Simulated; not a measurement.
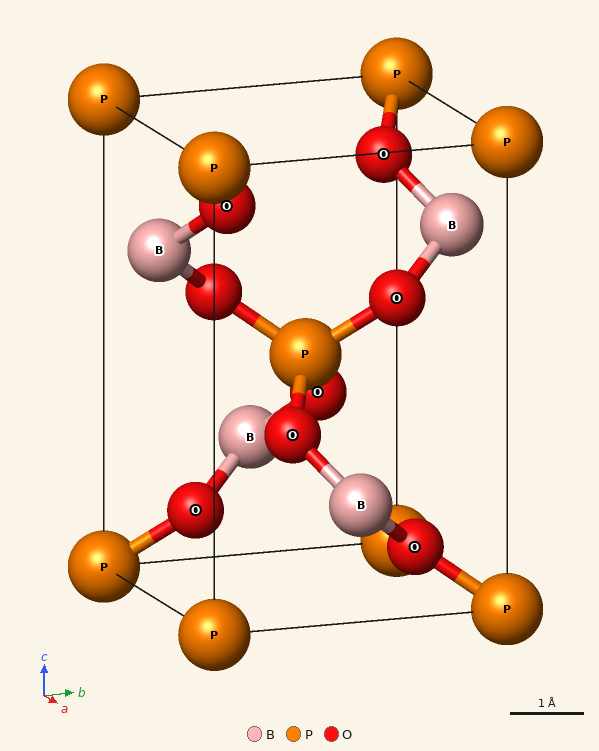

We look at a ball-and-stick model of the crystal slightly off an axis. Atoms at the boundary of the conventional unit cell (the box) are drawn once for each face, edge or corner they touch. Cell: a = 4.31 Å, b = 4.31 Å, c = 6.62 Å, α = 90.00°, β = 90.00°, γ = 90.00°.

It goes back to a structure as deposited in the Crystallography Open Database. Earlier steps of the study, as a rule a relaxation of our own, may have changed the cell and positions, so they can lie some per cent off the listed ones. It went into a calculation with the program.

> What is this?

The structure is one of BPO4. Space group I-4 (No. 82), lattice body-centred tetragonal. Atoms per cell: 12 (2 B, 2 P, 8 O). Each B atom is coordinated by four O in a tetrahedral arrangement at about 1.5 Å. About every P there are four O in a tetrahedral arrangement at about 1.5 Å. The neighbours of O is one B and one P in a bent arrangement (about 1.5 Å to B, 1.5 Å to P). The bonds build a three-dimensional framework.

All computed values are from DFT LDA, scalar-relativistic, plane waves, PAW. Settings: E_cut = 420 eV, k-points about 0.26 Å⁻¹ apart, Gaussian smearing of 0.02 eV, no spin polarisation.

> How large a gap does the method give, if there is one?

An insulator at this level, with a gap of 7.45 eV, indirect.

> State the Bader charges by element.

B +2.39 e; P +3.80 e; O -1.55 e.

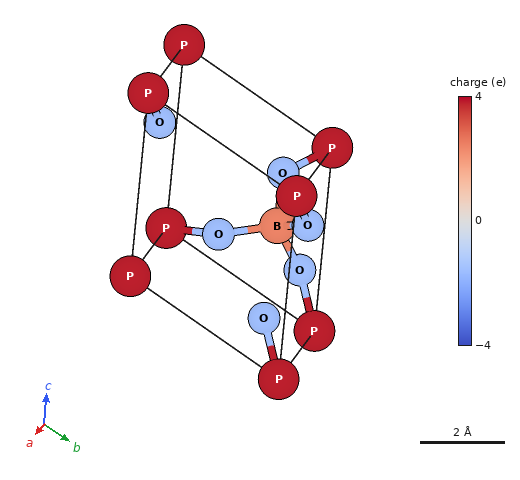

The atoms coloured by those charges. The run's cell of 6 atoms is drawn in a reduced setting, so axes and origin can differ from the first picture.

> Has the structure come to rest?

Yes. All forces vanish to within 0.01 eV/Å. The pressure is 0.0 GPa, close to zero.

Cost: a run of the LDA single point behind this (6 atoms in its input) took 67 s on 2 threads of Arm Neoverse V1, with a peak memory of 0.5 GiB. Launch command: `dft run input.yaml --threads 2 --pin off --max-ram 5120MiB --backend cpu --events-out ev --progress --plain --runs-dir out`. The host was shared, so the time is rough. The program was a development build.
